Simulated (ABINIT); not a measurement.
# SrFeO₃: hubbard response calculation (part 4 of 4)

Continued. System: SrFeO₃ (Pm-3m, 5 atoms in the cell). Method: Kohn-Sham DFT of a periodic cell, PBEsol, DFT+U, JTH PAW PBE v2.0, spin-polarised (ABINIT 10.8.3); cutoff 598.65 eV, 4×4×4 k-mesh, fermi-dirac of 0.05 eV, collinear spins. The structure derives from a Materials Project entry.

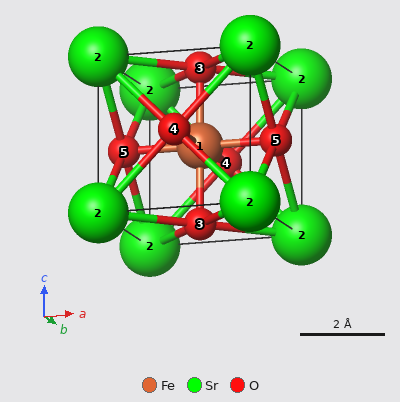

Figure 1. The input geometry (ball-and-stick view of the cell of the calculation, seen at an oblique angle; atoms are numbered from 1 in the order of the input). An atom can appear more than once, as a periodic image.

Output, continued:
```
 Eigenvalues (hartree) for nkpt=  36  k points, SPIN DOWN:
 kpt#   1, nband= 28, wtk=  0.01563, kpt=  0.0000  0.0000  0.0000 (reduced coord)
  -2.94922   -1.70712   -1.70712   -1.70712   -0.97324   -0.44838   -0.39008   -0.39008
  -0.31341   -0.31341   -0.31341    0.06738    0.06738    0.06738    0.17120    0.17120
   0.17120    0.19558    0.19558    0.19558    0.20841    0.20841    0.20841    0.25213
   0.25213    0.41790    0.41790    0.45794
      occupation numbers for kpt#   1
   1.00000    1.00000    1.00000    1.00000    1.00000    1.00000    1.00000    1.00000
   1.00000    1.00000    1.00000    1.00000    1.00000    1.00000    1.00000    1.00000
   1.00000    1.00000    1.00000    1.00000    1.00000    1.00000    1.00000    0.02343
   0.02343    0.00000    0.00000    0.00000
 prteigrs : prtvol=0 or 1, do not print more k-points.

--- !EnergyTerms
iteration_state     : {dtset: 3, }
comment             : Components of total free energy in Hartree
kinetic             :  4.40965766577817E+01
hartree             :  5.27864046550144E+01
xc                  : -1.89788201502790E+01
Ewald energy        : -1.35715536478434E+02
psp_core            :  7.91934852268996E+00
local_psp           : -1.49925215232893E+02
PAW spherical_terms : -4.00646226950371E+00
internal            : -2.03823704295624E+02
'-kT*entropy'       : -6.31485806448789E-04
total_energy        : -2.03824335781430E+02
total_energy_eV     : -5.54634272727903E+03
...

--- !EnergyTermsDC
iteration_state     : {dtset: 3, }
comment             : '"Double-counting" decomposition of free energy'
band_energy         : -2.04719621695655E+01
Ewald energy        : -1.35715536478434E+02
psp_core            :  7.91934852268996E+00
xc_dc               : -4.90411290162950E+01
PAW spherical_terms : -6.49427619782515E+00
internal            : -2.03803555339429E+02
'-kT*entropy'       : -6.31485806448789E-04
total_energy_dc     : -2.03804186825236E+02
total_energy_dc_eV  : -5.54579444624957E+03
...

--- !EnergyTermsWithPAWCore
iteration_state     : {dtset: 3, }
comment             : 'Components of total free energy, including PAW core contributions'
Total energy        : -4.67447104739874E+03
Total energy DC     : -4.67445089844254E+03
Total energy (eV)   : -1.27198837166422E+05
Total energy DC (eV): -1.27198288885393E+05
...

 Cartesian components of stress tensor (hartree/bohr^3)
  sigma(1 1)=  2.09100450E-04  sigma(3 2)= -2.75814635E-11
  sigma(2 2)=  2.09099912E-04  sigma(3 1)=  3.12489366E-11
  sigma(3 3)=  2.09097837E-04  sigma(2 1)= -3.10567669E-10

-Cartesian components of stress tensor (GPa)         [Pressure= -6.1519E+00 GPa]
- sigma(1 1)=  6.15194762E+00  sigma(3 2)= -8.11474671E-07
- sigma(2 2)=  6.15193180E+00  sigma(3 1)=  9.19375457E-07
- sigma(3 3)=  6.15187077E+00  sigma(2 1)= -9.13721628E-06

== END DATASET(S) ==============================================================
================================================================================

 -outvars: echo values of variables after computation  --------
            acell      1.0000000000E+00  1.0000000000E+00  1.0000000000E+00 Bohr
           etotal1    -2.0384457309E+02
           etotal2    -2.0381426844E+02
           etotal3    -2.0380418683E+02
            fcart1     5.9684427265E-08  5.0294121779E-09  4.7115935530E-09
                       4.2666767831E-08 -1.9900353796E-08 -2.3319323384E-08
                      -8.2114911479E-09  7.1121298096E-09  9.0287546541E-09
                      -8.5920025797E-09  8.4384954905E-09  2.0219271235E-09
                      -8.5547701368E-08 -6.7968368158E-10  7.5570480532E-09
            fcart2     6.6770408769E-08 -2.0582842585E-09 -4.5939445685E-09
                      -1.2309914454E-09  2.2991617713E-09  1.3823056067E-08
                       1.6036366827E-09 -6.1312504867E-10 -3.2606043846E-09
                       2.1344375235E-09  6.3510722643E-10 -4.0877003441E-09
                      -6.9277491530E-08 -2.6285969059E-10 -1.8808067694E-09
            fcart3     8.8471091100E-08  3.8111079040E-09 -2.7690195688E-08
                      -1.3307237032E-07 -6.3023231396E-09  1.3194182569E-07
                       2.9500793184E-08 -1.5375247153E-08 -7.7909100775E-08
                       1.9318395427E-08  9.8578117209E-11 -1.1676200514E-08
                      -4.2179093965E-09  1.7767884272E-08 -1.4666328717E-08
            rprim      7.2354094515E+00  0.0000000000E+00  0.0000000000E+00
                       0.0000000000E+00  7.2354094515E+00  0.0000000000E+00
                       0.0000000000E+00  0.0000000000E+00  7.2354094515E+00
           strten1     2.1396642847E-04  2.1396624224E-04  2.1396702162E-04
                      -4.0623925854E-11  4.2547272124E-11 -1.8973288437E-11
           strten2     2.1032779896E-04  2.1032789309E-04  2.1032788203E-04
                      -9.9359855550E-14 -4.2317914704E-11  1.9694757610E-11
           strten3     2.0910044952E-04  2.0909991196E-04  2.0909783738E-04
                      -2.7581463463E-11  3.1248936634E-11 -3.1056766894E-10
           xangst      1.9144068953E+00  1.9144068953E+00  1.9144068953E+00
                       0.0000000000E+00  0.0000000000E+00  0.0000000000E+00
                       1.9144068953E+00  1.9144068953E+00  0.0000000000E+00
                       1.9144068953E+00  0.0000000000E+00  1.9144068953E+00
                       0.0000000000E+00  1.9144068953E+00  1.9144068953E+00
             xred      5.0000000000E-01  5.0000000000E-01  5.0000000000E-01
                       0.0000000000E+00  0.0000000000E+00  0.0000000000E+00
                       5.0000000000E-01  5.0000000000E-01  0.0000000000E+00
                       5.0000000000E-01  0.0000000000E+00  5.0000000000E-01
                       0.0000000000E+00  5.0000000000E-01  5.0000000000E-01
 Calculation completed.
```

File lruj.log:
```
.Version 10.8.3 of LRUJ
--------------------------------------------------------|---------------------------------------
 Linear:        -0.4108917    -0.1085324     6.7801044  |    0.0003201    0.0000062    0.0019671
 Quadratic:     -0.4104450    -0.1085243     6.7781493  |    0.0000067    0.0000020    0.0001710
*************************************************************************************************
*************************************************************************************************
```

This output came from the following input.

Input:
```
# Datasets
ndtset 3

# Pseudopotentials
pp_dirpath "./"
pseudos "Fe.GGA_PBE-JTH.xml, Sr.GGA_PBE-JTH.xml, O.GGA_PBE-JTH.xml"

# Structure
acell 3*1.0
rprim
     7.2354094515     0.0000000000     0.0000000000
     0.0000000000     7.2354094515     0.0000000000
     0.0000000000     0.0000000000     7.2354094515
ntypat 3
znucl 26 38 8
natom 5
typat 1 2 3 3 3
xred
            1/2            1/2            1/2
            0.0            0.0            0.0
            1/2            1/2            0.0
            1/2            0.0            1/2
            0.0            1/2            1/2

# Plane-wave basis
ecut 598.650497 eV
pawecutdg 44.0
pawxcdev 0

# k points
kptopt 2
ngkpt 4 4 4
nshiftk 1
shiftk 0.0 0.0 0.0

# Exchange and correlation
ixc -116133

# Bands and occupations
nband 28
occopt 3
tsmear 0.05 eV

# Spin
nsppol 2
spinat
     0.0000000000     0.0000000000     3.0000000000
     0.0000000000     0.0000000000     0.0000000000
     0.0000000000     0.0000000000     0.0000000000
     0.0000000000     0.0000000000     0.0000000000
     0.0000000000     0.0000000000     0.0000000000
nsym 1

# DFT+U
usepawu 1
lpawu 2 -1 -1
upawu 0.0 0.0 0.0 eV
jpawu 0.0 0.0 0.0 eV
dmatpuopt 3

# SCF cycle
nstep 120
tolvrs 1.0e-9

# Output
prteig 0
prtebands 0
prtden 0
prtwf 0

# Linear response
irdwfk 1
macro_uj 1
pawujat 1
pawujv1 -0.1 eV
pawujv2 0.05 eV
pawujv3 0.1 eV
```

File gs.abi:
```
# Pseudopotentials
pp_dirpath "./"
pseudos "Fe.GGA_PBE-JTH.xml, Sr.GGA_PBE-JTH.xml, O.GGA_PBE-JTH.xml"

# Structure
acell 3*1.0
rprim
     7.2354094515     0.0000000000     0.0000000000
     0.0000000000     7.2354094515     0.0000000000
     0.0000000000     0.0000000000     7.2354094515
ntypat 3
znucl 26 38 8
natom 5
typat 1 2 3 3 3
xred
            1/2            1/2            1/2
            0.0            0.0            0.0
            1/2            1/2            0.0
            1/2            0.0            1/2
            0.0            1/2            1/2

# Plane-wave basis
ecut 598.650497 eV
pawecutdg 44.0
pawxcdev 0

# k points
kptopt 2
ngkpt 4 4 4
nshiftk 1
shiftk 0.0 0.0 0.0

# Exchange and correlation
ixc -116133

# Bands and occupations
nband 28
occopt 3
tsmear 0.05 eV

# Spin
nsppol 2
spinat
     0.0000000000     0.0000000000     3.0000000000
     0.0000000000     0.0000000000     0.0000000000
     0.0000000000     0.0000000000     0.0000000000
     0.0000000000     0.0000000000     0.0000000000
     0.0000000000     0.0000000000     0.0000000000
nsym 1

# DFT+U
usepawu 1
lpawu 2 -1 -1
upawu 0.0 0.0 0.0 eV
jpawu 0.0 0.0 0.0 eV
dmatpuopt 3

# SCF cycle
nstep 120
tolvrs 1.0e-9

# Output
prteig 0
prtebands 0
prtden 0
```

Launch command:
```bash
abinit gs.abi > log 2>&1
ln -s gso_WFK runi_DS1_WFK
ln -s gso_WFK runi_DS2_WFK
ln -s gso_WFK runi_DS3_WFK
abinit run.abi > log 2>&1
lruj runo_DS1_LRUJ.nc runo_DS2_LRUJ.nc runo_DS3_LRUJ.nc > lruj.log 2>&1
```

Results in brief:

| quantity | value |
| --- | --- |
| outcome | converged |
| space group (tolerance 0.01 Å) | Pm-3m (221) |
| electrons treated | 44 |
| free energy | −5546.3434 eV |
| Fermi energy | 6.652 eV |
| gap on the k-point mesh | none (metallic) |
| net moment of the cell | 3.38 μB |
| pressure | −6.22 GPa |
| largest force (length of the vector) | under 0.001 eV/Å |
| hardware | 1 thread of Arm Neoverse V2, 24 GiB of memory available, shared host |
| wall time | 12 min |
| peak memory | 0.21 GiB |

Notes:

Points of doubt noted for this run: cell small for linear response; cutoff too low for stress; libxc opposed gradients. The cell is under a tension of 6.2 GPa at this level, so it is not at its volume of zero pressure.
